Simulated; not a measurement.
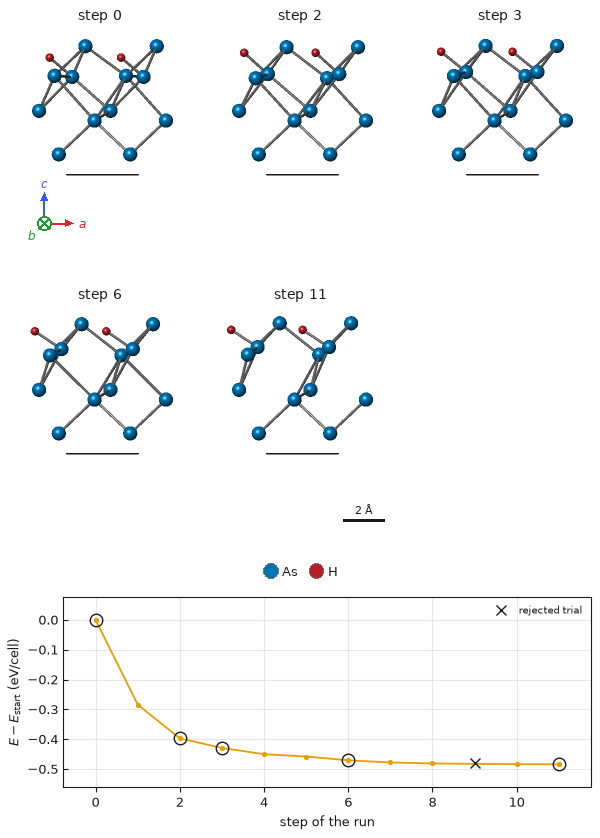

Frames of a constrained relaxation of a slab of composition As₆H (cut from the Cmce phase), marked on the history of the run. A ball-and-stick model of the cell of the calculation, outlined in the plane, without the vacuum, seen along the b axis.

Case: H put at a bridge As-As site. The slab is the (0 0 1) face of As with H on it. 3 atoms are held fixed.

The calculation used DFT PBEsol, scalar-relativistic, plane waves, PAW.

The input:
```yaml
crystal:
  lattice:
    - [3.7266140447, 0.0, 0.0]
    - [-1.8633070224, 5.4340663661, 0.0]
    - [0.0, 0.0, 24.9654381428]
  atoms:
    - { symbol: As, position: [0.888111785, 0.7762235701, 0.340470692] }
    - { symbol: As, position: [0.388111785, 0.7762235701, 0.4072515576] }
    - { symbol: As, position: [0.611888215, 0.2237764299, 0.4265541917] }
    - { symbol: As, position: [0.0750816216, 0.1504313107, 0.4937033196] }
    - { symbol: As, position: [0.8284917252, 0.6580802815, 0.4958304324] }
    - { symbol: As, position: [0.2597703393, 0.5205711795, 0.5543545493] }
    - { symbol: H, position: [0.7597703393, 0.0205711795, 0.531923539] }
basis:
  ecutwfc: 420
kpoints:
  mp_grid: { grid: [8, 6, 1] }
hamiltonian:
  xc: pbesol
scf:
  occupations: { method: gaussian, width: 0.1 }
output:
  forces: true
  eigenvalues: true
  write_density: true
  write_potential: true
  elf: true
  volumetric_format: npy
relax:
  adjacent_minimum: "off"
  f_tol: 0.03
  max_steps: 70
  constraints: [{ sites: [0, 1, 2] }]
efield:
  axis: 3
  dipole_correction: true
  ramp_width: 0.04
```

Launched with:
```bash
dft run input.yaml --threads 1 --pin off --max-ram 3072MiB --backend cpu --events-out ev --progress --plain --runs-dir out
```

**What happens along the run?**

The atom that moves furthest is H7 (1.07 Å at 72° to the normal (+c side)). Largest moves by element: H 1.07 Å, As 0.84 Å. The lattice vectors keep their values. Near-neighbour distances that change, for instance: As3–As4 2.538 → 3.362 Å, As2–As5 2.963 → 3.205 Å, As3–As5 2.926 → 2.712 Å, As2–As5 (another image) 2.961 → 2.896 Å. Among the angles between lasting bonds that change: As5–As4–H7 61.3° → 90.8°, As4–As5–As6 108.2° → 92.1°, As5–As4–As6 141.9° → 152.6°. Over 10 accepted moves (11 points after the start) the energy falls by 0.484 eV per cell of the calculation. The largest force component left free by the constraints goes from 0.95 to 0.013 eV/Å. The line search rejected the trial step at point 9 of the run, counted from 0. From step 0 to 2: H7 moves most (0.39 Å), energy −0.397 eV per cell of the calculation. From step 2 to 3: H7 moves most (0.20 Å), energy −32.1 meV per cell of the calculation. From step 3 to 6: H7 moves most (0.32 Å), energy −41.6 meV per cell of the calculation. From step 6 to 11: H7 moves most (0.23 Å), energy −13.5 meV per cell of the calculation.

Limits of the set-up: the periodic images lie only 3.7 Å apart, so the values are limited by the cell's size.

Run time: the PBEsol relaxation behind this (7 atoms in its input) needed 12 min of wall time on one thread of AMD EPYC 7R43 (Zen 3), with a peak memory of 0.96 GiB. The host was shared, and the program was a development build.
